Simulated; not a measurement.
Take the following structure.

```cif
data_structure
_symmetry_space_group_name_H-M 'P 1'
_symmetry_Int_Tables_number 1
_cell_length_a 5.8343
_cell_length_b 5.8343
_cell_length_c 5.8343
_cell_angle_alpha 90.000
_cell_angle_beta 90.000
_cell_angle_gamma 90.000
_cell_volume 198.60
loop_
_atom_site_label
_atom_site_type_symbol
_atom_site_fract_x
_atom_site_fract_y
_atom_site_fract_z
_atom_site_occupancy
Rb1 Rb 0.00000 0.00000 0.00000 1
H1 H 0.50000 0.00000 0.00000 1
Rb2 Rb 0.00000 0.50000 0.50000 1
H2 H 0.50000 0.50000 0.50000 1
Rb3 Rb 0.50000 0.00000 0.50000 1
H3 H 0.00000 0.00000 0.50000 1
Rb4 Rb 0.50000 0.50000 0.00000 1
H4 H 0.00000 0.50000 0.00000 1
```

Question: Describe what this structure looks like.

Answer: The stoichiometry is RbH. It is face-centred cubic, space group Fm-3m (No. 225). In terms of structure types, this is rock salt (NaCl type). Cell content 4 Rb, 4 H; Z = 4. Each Rb has six H in an octahedral arrangement at 2.92 Å. The neighbours of H are six Rb in an octahedral arrangement at 2.92 Å. The bonds build a three-dimensional framework.

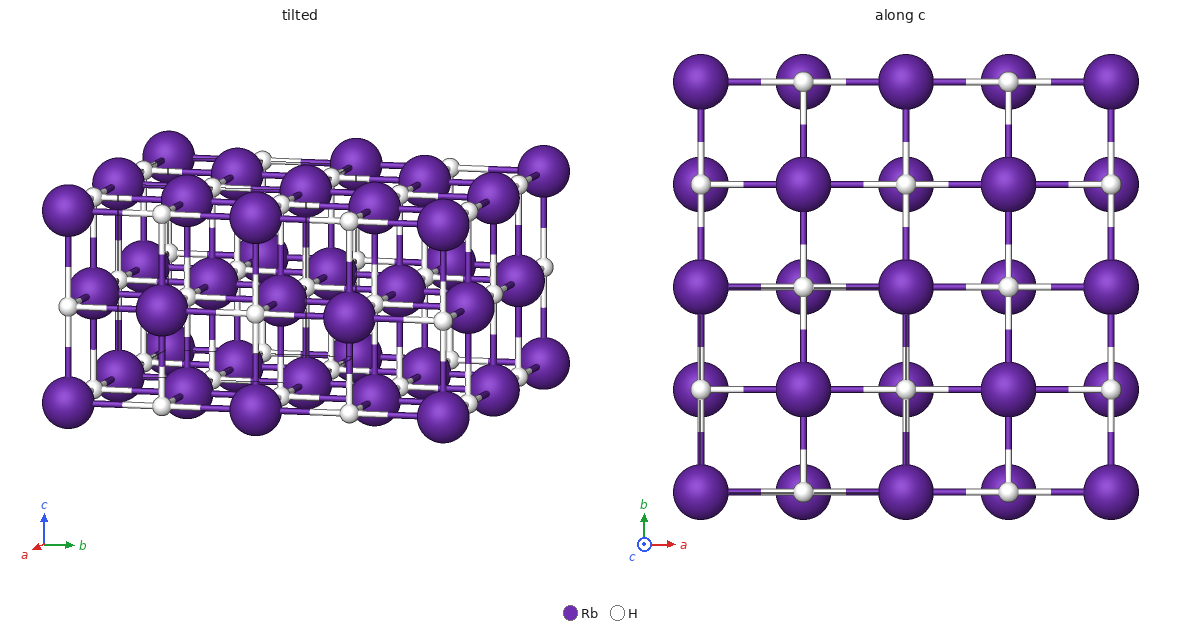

An orthographic ball-and-stick view of the structure, slightly off an axis and along the c axis. 2×2×1 cells are drawn; the solid outline is the conventional unit cell.

It goes back to a structure as deposited in the Crystallography Open Database. The cell was then strained or its atoms displaced on purpose. The program was used for an electronic-structure calculation on it.

Cost: the PBE single point behind this (2 atoms in its input) took 3.9 s of wall time on one thread (processor not recorded). Launch command: `dft run input.yaml --threads 1 --pin off --max-ram 1331MiB --backend cpu --events-out ev --progress --plain --runs-dir out`. The program was a development build.
